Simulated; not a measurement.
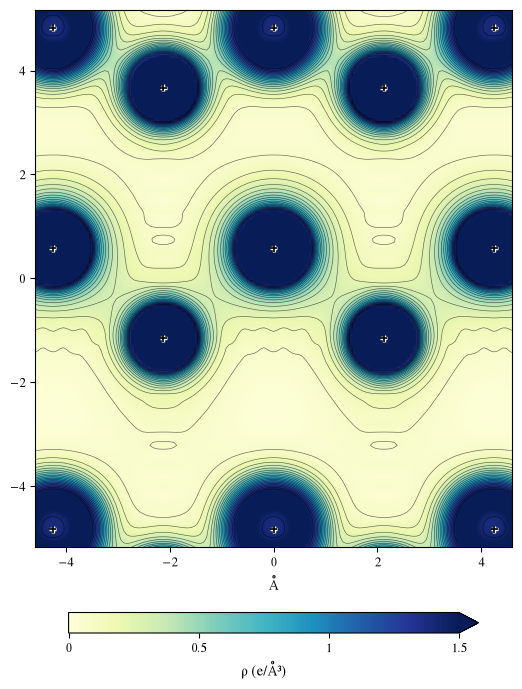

The valence electron density on a plane through atoms (crosses mark nuclei in the plane).

Theory: DFT PBE, scalar-relativistic, plane waves, PAW.

Candidates:
A. CaC$_{4}$O$_{4}$, a = 6.98 Å, b = 6.98 Å, c = 10.30 Å, α = 90.00°, β = 90.00°, γ = 90.00°. Space group I4₁/amd; a cell that goes back to a database of computed crystals (as listed there, or changed since), not necessarily the ambient phase.
B. V$_{2}$Ga$_{5}$, a = 8.99 Å, b = 8.99 Å, c = 2.68 Å, α = 90.00°, β = 90.00°, γ = 90.00°. Space group P4/mbm; computed without spin polarisation.
C. LaZnSbO, a = 4.25 Å, b = 4.25 Å, c = 9.65 Å, α = 90.00°, β = 90.00°, γ = 90.00°. Space group P4/nmm; a cell that goes back to a database of computed crystals (as listed there, or changed since), not necessarily the ambient phase.

Which candidate gave the map?

Candidate C: LaZnSbO on the (010) plane of the conventional cell, which holds La, Zn, Sb and O. La–O (2.42 Å): the density is about 0.46 e/Å³ at the midpoint. Zn–Sb (2.74 Å): ρ is about 0.31 e/Å³ halfway.

Run times: 3 timed runs behind this (PBE cell relaxation; inputs of 8 to 18 atoms) needed 1.8 to 3.2 min of wall time each, on 4 threads of various AMD EPYC and Intel Xeon processors. The hosts were shared with other jobs. The program was a development build.
